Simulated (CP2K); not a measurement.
# YCu: 6 runs along one coordinate

System: YCu (Pm-3m, 2 atoms in the cell).
Method: Kohn-Sham DFT of a periodic cell, PBE, GTH-PBE with UZH-TZVP basis, no spin polarisation (CP2K 2026.2).

The 6 runs differ only in the geometry, by an even scaling of the cell at fixed fractional positions. The structure derives from a Materials Project entry.

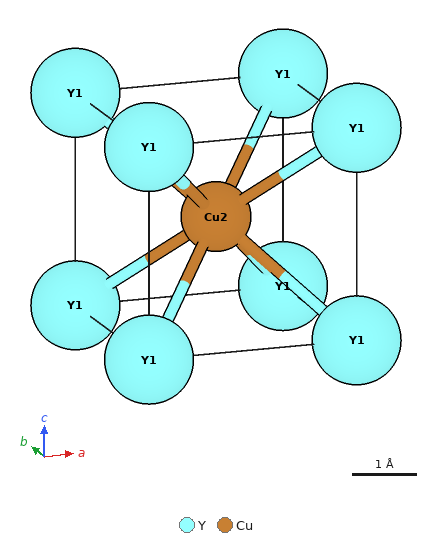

Figure 1. The structure of run 4 (ball-and-stick view of the cell of the calculation, seen slightly off an axis; atoms are numbered from 1 in the order of the input).

### Input of run 4
```
&GLOBAL
  PROJECT ycu_eos
  RUN_TYPE ENERGY_FORCE
  PRINT_LEVEL LOW
&END GLOBAL
&FORCE_EVAL
  METHOD QS
  STRESS_TENSOR ANALYTICAL
  &DFT
    BASIS_SET_FILE_NAME BASIS_MOLOPT_UZH
    POTENTIAL_FILE_NAME POTENTIAL_UZH
    WFN_RESTART_FILE_NAME previous-RESTART.kp
    &MGRID
      CUTOFF 450
      REL_CUTOFF 60
      NGRIDS 4
    &END MGRID
    &QS
      METHOD GPW
      EPS_DEFAULT 1.0E-10
    &END QS
    &KPOINTS
      SCHEME MONKHORST-PACK 8 8 8
      GAMMA_CENTERED T
      SYMMETRY T
      SYMMETRY_BACKEND SPGLIB
    &END KPOINTS
    &SCF
      SCF_GUESS RESTART
      EPS_SCF 1.0E-6
      MAX_SCF 100
      ADDED_MOS 16
      CHOLESKY OFF
      EPS_EIGVAL 1.0E-7
      &DIAGONALIZATION ON
        ALGORITHM STANDARD
      &END DIAGONALIZATION
      &MIXING ON
        METHOD BROYDEN_MIXING
        ALPHA 0.4
        BETA 1.5
        NBUFFER 8
      &END MIXING
      &SMEAR ON
        METHOD FERMI_DIRAC
        ELECTRONIC_TEMPERATURE [K] 580.226
      &END SMEAR
    &END SCF
    &XC
      &XC_FUNCTIONAL PBE
      &END XC_FUNCTIONAL
    &END XC
    &PRINT
      &KPOINTS ON
      &END KPOINTS
      &MULLIKEN ON
      &END MULLIKEN
      &MO ON
        ENERGIES T
        OCCUPATION_NUMBERS T
        &EACH
          QS_SCF 0
        &END EACH
        ADD_LAST NUMERIC
      &END MO
    &END PRINT
  &END DFT
  &SUBSYS
    &CELL
      A 3.4810174839 0.0000000000 0.0000000000
      B 0.0000000000 3.4810174839 0.0000000000
      C 0.0000000000 0.0000000000 3.4810174839
      PERIODIC XYZ
    &END CELL
    &COORD
      SCALED
      Y   0.0000000000 0.0000000000 0.0000000000
      Cu  0.5000000000 0.5000000000 0.5000000000
    &END COORD
    &KIND Y
      BASIS_SET TZVP-MOLOPT-PBE-GTH-q11
      POTENTIAL GTH-PBE-q11
    &END KIND
    &KIND Cu
      BASIS_SET TZVP-MOLOPT-PBE-GTH-q11
      POTENTIAL GTH-PBE-q11
    &END KIND
    &PRINT
      &ATOMIC_COORDINATES ON
      &END ATOMIC_COORDINATES
      &CELL ON
      &END CELL
      &SYMMETRY ON
      &END SYMMETRY
    &END PRINT
  &END SUBSYS
  &PRINT
    &FORCES ON
    &END FORCES
    &STRESS_TENSOR ON
    &END STRESS_TENSOR
  &END PRINT
&END FORCE_EVAL
```

Command:
```bash
OMP_NUM_THREADS=1 cp2k.psmp -i ycu_eos.inp -o ycu_eos.out
```

Run 3 differs from it as follows:
```diff
-      A 3.4810174839 0.0000000000 0.0000000000
-      B 0.0000000000 3.4810174839 0.0000000000
-      C 0.0000000000 0.0000000000 3.4810174839
+      A 3.4349058626 0.0000000000 0.0000000000
+      B 0.0000000000 3.4349058626 0.0000000000
+      C 0.0000000000 0.0000000000 3.4349058626
```

### Results, with one run withheld

| run | volume per atom (Å³) | free energy per atom, from the lowest run given (meV) | pressure (GPa) |
| --- | --- | --- | --- |
| 1 | 19.436 | 33.24 | 6.85 |
| 2 | 19.850 | 18.14 | 4.88 |
| 3 | 20.264 | ? | ? |
| 4 | 21.091 | 0.00 | 0.04 |
| 5 | 21.504 | 1.62 | −1.28 |
| 6 | 21.918 | 6.48 | −2.47 |

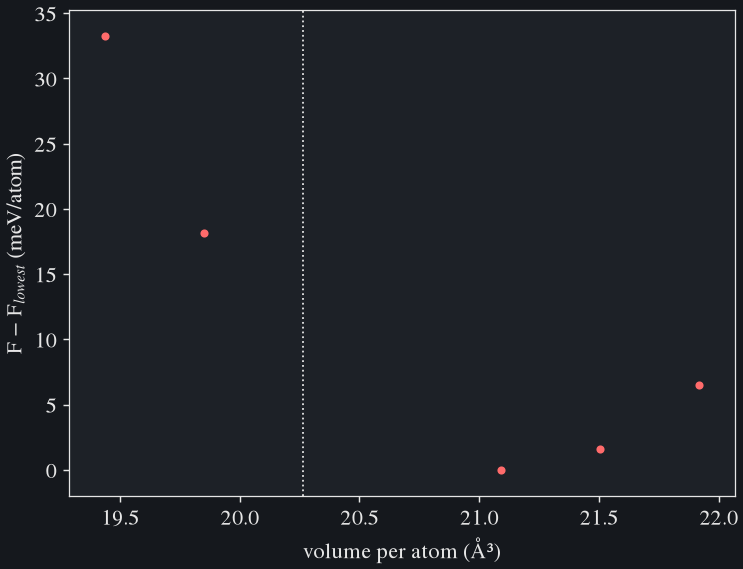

Figure 2. Free energy per atom of the runs given; the dotted line marks run 3.

Estimate the energy of run 3 from the others.

A cubic polynomial in V^(−2/3) (the Birch–Murnaghan form), fitted to the 5 runs given, misses them by under 0.01 meV per atom. With x = V^(−2/3) − 0.13255 Å⁻², it reads F = 1.5673 + 1953.2 x + 6.0889e+05 x² + 31376 x³ (meV per atom). At run 3 it gives 7.86 meV per atom, and the run itself gives 7.87. The slope of the fit gives a pressure −dF/dV of 3.10 GPa there, and the run prints 3.11 GPa. The fit has its minimum at 21.104 Å³ per atom, where V d²F/dV² gives 70.4 GPa: the bulk modulus at this level, since symmetry fixes the shape and the positions.

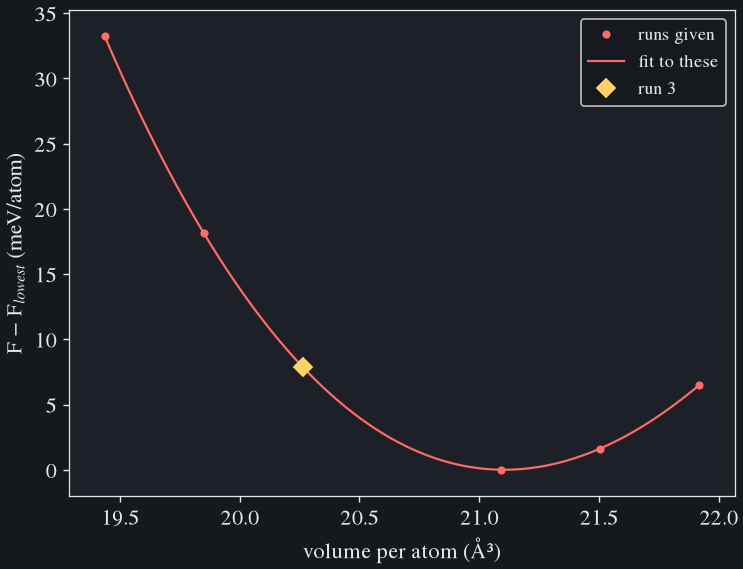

Figure 3. The fit and the withheld run.

### Some lines of the output (run 3)
```
[...]
 CELL| Volume [angstrom^3]:                                            40.527006
 CELL_REF| Volume [angstrom^3]:                                        40.527006
                        Smear method:                                FERMI_DIRAC
  Step     Update method      Time    Convergence         Total energy    Change
  Fermi energy:                                                 0.31292161897034
  Total energy:                                               -85.99595892403917
  Total energy (extrapolated to T->0):                        -85.99571370904341
 MO| E(Fermi):            0.312922 a.u.          8.515030 eV
```

Time and hardware: 6 timed runs behind this (PBE single point; inputs of 2 atoms) took 77 s to 1.7 min of wall time each (median 85 s), on one thread of Arm Neoverse V2. The hosts were shared, so the times are rough.
